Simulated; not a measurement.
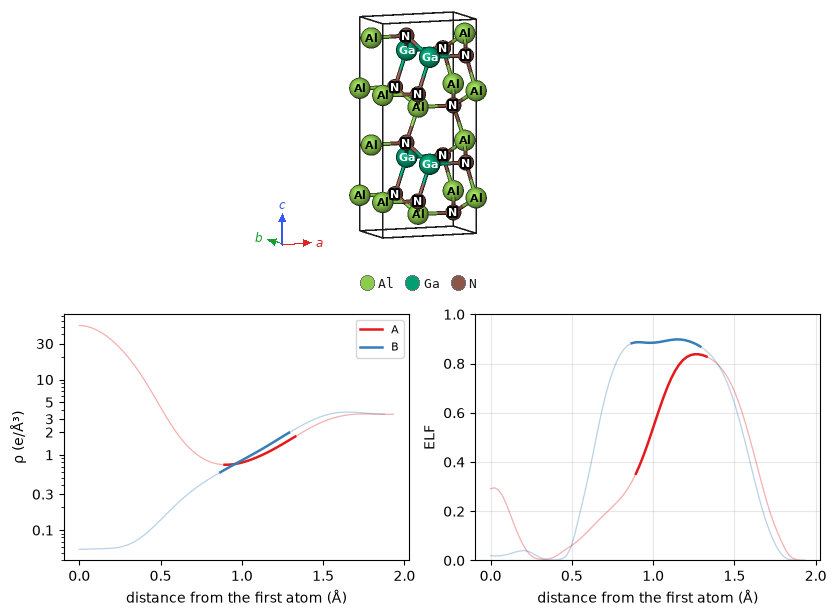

Figure. Al₃GaN₄. Valence charge density (pseudo) and electron localisation function along straight lines between neighbouring atoms. Thin, pale parts lie inside the atomic spheres. The structure is drawn too.

Space group Pm; a cell that goes back to a database of computed crystals (as listed there, or changed since), not necessarily the ambient phase.

Theory: DFT r2SCAN, scalar-relativistic, plane waves, PAW.

Core electrons are frozen (PAW), and the valence fields are smoothed inside the atomic spheres.

> Which curve belongs to which contact (Al–N and Ga–N)? The first atom named is at distance zero.

Curve A: Ga–N (1.93 Å): ρ is about 0.76 e/Å³ halfway; the ELF peaks at about 0.85 in the valence shell of N, 0.7 Å from its nucleus, and is about 0.45 at the midpoint. Curve B: Al–N (1.88 Å): ρ is about 0.72 e/Å³ halfway; the ELF peaks at about 0.90 between the atoms: a shared but strongly polarised pair.

Time and hardware: the r2SCAN single point behind this (16 atoms in its input) took 34 s of wall time on 2 threads of Arm Neoverse V1, with a peak memory of 0.77 GiB. The host was shared with other jobs. The program was a development build.
